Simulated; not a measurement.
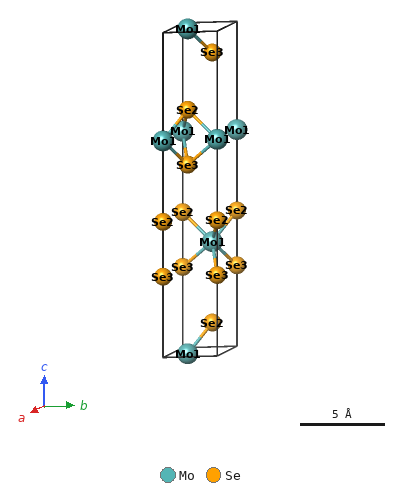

The input geometry of run A (ball-and-stick view of the cell 3 times as large as that of the calculation, set on its symmetry axes, seen slightly off an axis; atoms are numbered from 1 in the order of the input). Near neighbours in the crystal (not all of them lie inside the picture): Mo has 6 Se at 2.52 Å; Se has 3 Mo at 2.52 Å.

# MoSe2: a changed input and its effect

System: MoSe2 (R3m, 3 atoms in the cell).
Method of run A: DFT PBEsol, scalar-relativistic, plane waves, PAW, no spin polarisation.

The structure derives from a Materials Project entry. Text and figures count atoms from 1; the logs count them from 0 in places.

The input, run A:
```yaml
crystal:
  lattice:
    - [1.6358847271, 0.9444784875, 6.5716450431]
    - [-1.6358847271, 0.9444784875, 6.5716450431]
    - [0.0, -1.8889569751, 6.5716450431]
  atoms:
    - { symbol: Mo, position: [0.666797534, 0.666797534, 0.666797534] }
    - { symbol: Se, position: [0.4177869475, 0.4177869475, 0.4177869475] }
    - { symbol: Se, position: [0.2490825185, 0.2490825185, 0.2490825185] }
basis:
  ecutwfc: 420
kpoints:
  mp_grid: { grid: [9, 9, 9] }
  band_path: { path: [VBM, CBM], npoints: 2 }
hamiltonian:
  xc: pbesol
scf:
  occupations: { method: gaussian, width: 0.02 }
output:
  forces: true
  stress: true
  eigenvalues: true
checkpoint:
  read: start.run
  write: ck
  compress: false
  write_wavefunctions: false
  write_every: 100000
```

Hardware: 1 thread of an x86-64 CPU, shared host.

Output, shortened to warnings, some set-up lines, iterations and results (run A):
```
Basis set: ecut = 420 eV, 1203 PW (Γ), FFT grids on a1−a3, a2−a3, a3, exchange–correlation on 48×48×96 points (8 copies of the dense FFT grid, shifted against one another)
Symmetry: 6 space group operations
k-points: 85 of 729 (time reversal used)
Initial density: read from a saved state, or passed on in memory by an earlier SCF of this step, an earlier step, the calling program or the single point that the run made first
[...]
SCF iter   1: F=—  HF=-15748.035239 eV  |F-HF|=—  |Δ(HF+E_count)|=         —  Δρ=1.26e-6  dr2=1.15e-9  ethr=1.89e-7  ⟨swp⟩=3.9  Hψ=15517  notcnv=0
SCF iter   2: F=-15748.035239 eV  HF=-15748.035239 eV  |F-HF|=2.22e-10  |Δ(HF+E_count)|=   5.47e-9  Δρ=6.83e-7  dr2=2.66e-10  ethr=2.51e-12  ⟨swp⟩=6.9  Hψ=10650  notcnv=0
SCF 1 converged in 2 iterations: F = -15748.035239 eV  dr2 = 2.66e-10
NSCF: frozen V_eff on 32 k-points
NSCF: frozen V_eff on 32 k-points
NSCF: frozen V_eff on 32 k-points
NSCF: frozen V_eff on 24 k-points
NSCF: frozen V_eff on 13 k-points
NSCF: frozen V_eff on 13 k-points
NSCF: frozen V_eff on 17 k-points
NSCF: frozen V_eff on 5 k-points
NSCF: frozen V_eff on 7 k-points
NSCF: frozen V_eff on 7 k-points
NSCF: frozen V_eff on 7 k-points
NSCF: frozen V_eff on 3 k-points
SCF converged after 2 iterations
Free energy (F): -15748.035239 eV
Harris-Foulkes:  -15748.035239 eV  (|F-HF|=2.22e-10)
Internal energy: -15748.035239 eV  (E = F + TS)
E sigma→0 (E₀):  -15748.035239 eV
Fermi energy:    12.628322 eV
--- Per-component energies (eV) ---
  E_band       = -825.650306
  E_kinetic    = 680.252594
  E_local      = -6056.950447  (includes V_loc(G=0)·N_el)
  E_nonlocal   = -1039.799204
  E_hartree    = 2863.652057
  E_xc         = -390.321300
  E_vxc        = -426.311312  (∫ρ·V_xc dr)
  E_paw        = -6879.873630  (= ΣΔE_a)
  E_vpaw       = 289.855724  (= ΣTr[D̂ρ^β])
  E_aug_tail   = -0.001165  (compensation charges beyond the density's cutoff)
  E_ewald      = -4927.220344
  E_core_change = 2.226200  (= ΣΔE_core)
  E_smearing   = -0.000000  (= −TS)
  E_closure    = 0.000000  (closes the sum)
  Σ components = -15748.035239   (vs F -15748.035239, Δ=0.00e0)
--- Forces (eV/Å), atoms counted from 1 ---
  atom   1  Mo    -0.00000000     0.00000000    -0.00036209
  atom   2  Se    -0.00000000     0.00000000    -0.00027851
  atom   3  Se     0.00000000    -0.00000000     0.00064141
  max |Σ_I F_I| component: 8.13e-7 eV/Å
--- Stress (GPa, compression-positive) ---
        0.007489       0.000000      -0.000000
        0.000000       0.007489       0.000000
       -0.000000       0.000000      -0.020678
  P = ⅓ Tr σ = -0.0019 GPa (-0.019 kbar)
```

The input of run B differs as follows (lines with − go, lines with + come):
```diff
-    - [1.6358847271, 0.9444784875, 6.5716450431]
-    - [-1.6358847271, 0.9444784875, 6.5716450431]
-    - [0.0, -1.8889569751, 6.5716450431]
+    - [1.5962632934, 0.9216030421, 5.9262997391]
+    - [-1.5962632934, 0.9216030421, 5.9262997391]
+    - [0.0, -1.8432060843, 5.9262997391]
-    - { symbol: Mo, position: [0.666797534, 0.666797534, 0.666797534] }
-    - { symbol: Se, position: [0.4177869475, 0.4177869475, 0.4177869475] }
-    - { symbol: Se, position: [0.2490825185, 0.2490825185, 0.2490825185] }
+    - { symbol: Mo, position: [0.6668946516, 0.6668946516, 0.6668946516] }
+    - { symbol: Se, position: [0.4271500933, 0.4271500933, 0.4271500933] }
+    - { symbol: Se, position: [0.2396222553, 0.2396222553, 0.2396222553] }
-  mp_grid: { grid: [9, 9, 9] }
+  mp_grid: { grid: [12, 12, 12] }
```

Predict how the results change.

With the same functional and potentials, run B lies 65.4 meV per atom higher (other lines of the input change too). The gap on the mesh goes from 1.04 to 0.39 eV. The pressure goes from 0.00 to 10.00 GPa. The volume per atom goes from 20.31 to 17.44 Å³. The irreducible k-points go from 85 to 189. The plane waves at Γ go from 1203 to 1033.

Output, shortened to warnings, some set-up lines, iterations and results (run B):
```
Basis set: ecut = 420 eV, 1033 PW (Γ), FFT grids on a1−a3, a2−a3, a3, exchange–correlation on 48×48×90 points (8 copies of the dense FFT grid, shifted against one another)
Symmetry: 6 space group operations
k-points: 189 of 1728 (time reversal used)
Initial density: read from a saved state, or passed on in memory by an earlier SCF of this step, an earlier step, the calling program or the single point that the run made first
[...]
SCF iter   1: F=—  HF=-15747.839057 eV  |F-HF|=—  |Δ(HF+E_count)|=         —  Δρ=8.86e-7  dr2=4.54e-10  ethr=1.43e-7  ⟨swp⟩=3.4  Hψ=33882  notcnv=0
SCF iter   2: F=-15747.839056 eV  HF=-15747.839056 eV  |F-HF|=1.38e-10  |Δ(HF+E_count)|=   1.20e-7  Δρ=5.63e-7  dr2=1.96e-10  ethr=1.00e-12  ⟨swp⟩=6.0  Hψ=22305  notcnv=0
SCF 1 converged in 2 iterations: F = -15747.839056 eV  dr2 = 1.96e-10
NSCF: frozen V_eff on 32 k-points
NSCF: frozen V_eff on 32 k-points
NSCF: frozen V_eff on 32 k-points
NSCF: frozen V_eff on 13 k-points
NSCF: frozen V_eff on 4 k-points
NSCF: frozen V_eff on 17 k-points
NSCF: frozen V_eff on 5 k-points
NSCF: frozen V_eff on 10 k-points
NSCF: frozen V_eff on 9 k-points
NSCF: frozen V_eff on 14 k-points
NSCF: frozen V_eff on 2 k-points
NSCF: frozen V_eff on 7 k-points
NSCF: frozen V_eff on 11 k-points
NSCF: frozen V_eff on 8 k-points
NSCF: frozen V_eff on 1 k-points
NSCF: frozen V_eff on 3 k-points
NSCF: frozen V_eff on 3 k-points
SCF converged after 2 iterations
Free energy (F): -15747.839056 eV
Harris-Foulkes:  -15747.839056 eV  (|F-HF|=1.38e-10)
Internal energy: -15747.839056 eV  (E = F + TS)
E sigma→0 (E₀):  -15747.839056 eV
Fermi energy:    15.631659 eV
--- Per-component energies (eV) ---
  E_band       = -699.070892
  E_kinetic    = 685.736963
  E_local      = -5082.754893  (includes V_loc(G=0)·N_el)
  E_nonlocal   = -1039.539649
  E_hartree    = 2438.603220
  E_xc         = -392.893687
  E_vxc        = -429.718147  (∫ρ·V_xc dr)
  E_paw        = -6879.870624  (= ΣΔE_a)
  E_vpaw       = 290.000215  (= ΣTr[D̂ρ^β])
  E_aug_tail   = -0.001177  (compensation charges beyond the density's cutoff)
  E_ewald      = -5479.345410
  E_core_change = 2.226200  (= ΣΔE_core)
  E_smearing   = -0.000000  (= −TS)
  E_closure    = 0.000000  (closes the sum)
  Σ components = -15747.839056   (vs F -15747.839056, Δ=0.00e0)
--- Forces (eV/Å), atoms counted from 1 ---
  atom   1  Mo     0.00000000     0.00000000    -0.00079313
  atom   2  Se     0.00000000     0.00000000    -0.00126090
  atom   3  Se     0.00000000    -0.00000000     0.00205305
  max |Σ_I F_I| component: 9.75e-7 eV/Å
--- Stress (GPa, compression-positive) ---
        9.994376       0.000000       0.000000
        0.000000       9.994376      -0.000000
        0.000000      -0.000000      10.008013
  P = ⅓ Tr σ = 9.9989 GPa (99.989 kbar)
```

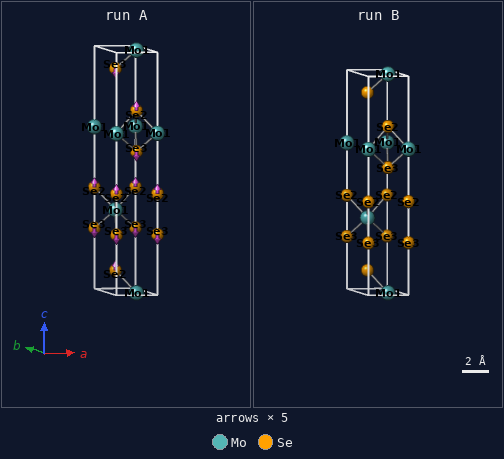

The two input geometries at one scale (ball-and-stick view of the cell 3 times as large as that of the calculation, set on its symmetry axes, seen at an oblique angle). The pink arrows on the first give the shifts of the atoms relative to the cell, with their mean removed, magnified 5 times. The largest moves relative to the cell, 0.17 Å, are those of Se2 and Se3. Mo stays in place. (The mean shift of all atoms is removed.) Cell: a = b 3.272 → 3.193 Å (−2.4 %), c 19.715 → 17.779 Å (−9.8 %). Volume −14.1 %. Among the contacts that change: Mo1–Se2 2.516 → 2.483 Å, Mo1–Se3 2.517 → 2.487 Å.

The two runs side by side:

| quantity | run A | run B |
| --- | --- | --- |
| outcome | converged | converged |
| free energy per atom (eV) | −5249.3451 | −5249.2797 |
| gap on the mesh (eV) | 1.04 | 0.39 |
| pressure (GPa) | 0.00 | 10.00 |
| volume per atom (Å³) | 20.31 | 17.44 |
| largest force (eV/Å) | 0.001 | 0.002 |
| irreducible k-points | 85 | 189 |
| plane waves at Γ | 1203 | 1033 |
| wall time (shared host) | 8 s | 12 s |

For run B: The cell is under a pressure of 10.0 GPa at this level, so it is not at its equilibrium volume.
